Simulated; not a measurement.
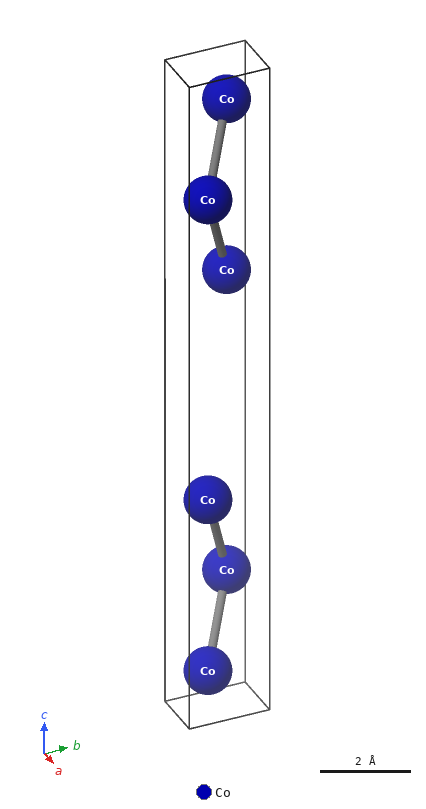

This ball-and-stick model is shown slightly off an axis. Thin lines show the conventional unit cell, with boundary atoms drawn in all their periodic places. Cell: a = 2.46 Å, b = 2.46 Å, c = 14.91 Å, α = 90.00°, β = 90.00°, γ = 120.00°.

The cell started as a structure as deposited in the Crystallography Open Database. The crystal was then opened or pressed together across a cut. It went into a calculation with the program.

Q: Summary of the structure:

A: The element is cobalt. The symmetry is that of P-3m1 (No. 164), on a primitive hexagonal lattice. The cell holds six atoms. Co takes three kinds of site: 2d with nine Co at about 2.4 Å; 2d with twelve Co in an anticuboctahedral arrangement at about 2.4 Å; 2d with twelve Co in an anticuboctahedral arrangement at about 2.4 Å. The contacts within bonding distance build Co layers parallel to (001).

Run with DFT PBEsol, scalar-relativistic, plane waves, PAW and these settings: plane-wave cutoff 420 eV, k-points about 0.11 Å⁻¹ apart, Gaussian smearing of 0.15 eV, collinear spins.

Q: Which atoms carry magnetic moments in this run, and how do they order?

A: The state reached is ferromagnetic. Sizes: Co 1.6 to 1.8 μB; net moment 9.8 μB in the run's cell of 6 atoms.

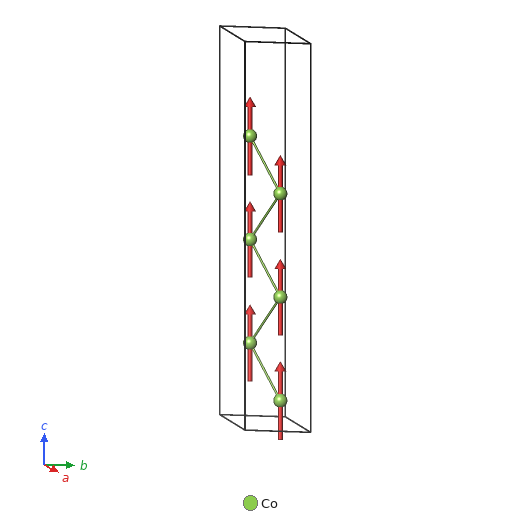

Site moments above 0.25 μB as arrows, small induced ones on non-metal atoms left out (red along the largest or up, blue against, purple across). The run's cell of 6 atoms is drawn, so axes and origin can differ from the first picture.

Q: Predict the gap.

A: No gap: in this calculation bands cross the Fermi level.

Q: Does the calculation find this structure at rest?

A: No. The largest force is 0.47 eV/Å, on Co. The pressure is -3.6 GPa, so the cell would contract.

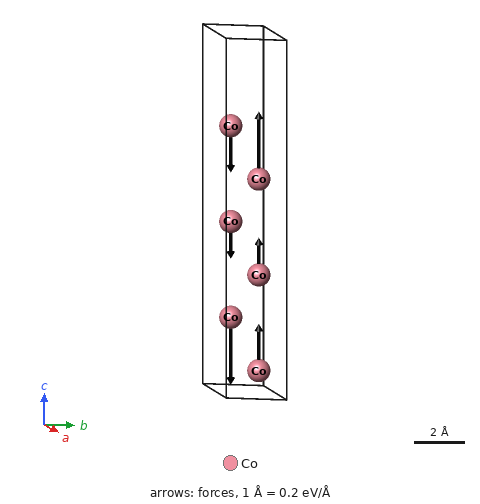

The forces as arrows. The run's cell of 6 atoms is drawn, so axes and origin can differ from the first picture.

Time and hardware: the PBEsol single point behind this (6 atoms in its input) took 3.8 min on 2 threads of Arm Neoverse V2, with a peak memory of 2.3 GiB. Launch command: `dft run input.yaml --threads 2 --pin off --max-ram 5120MiB --backend cpu --events-out ev --progress --plain --runs-dir out`. The host was shared, so the time is rough. The program was a development build.
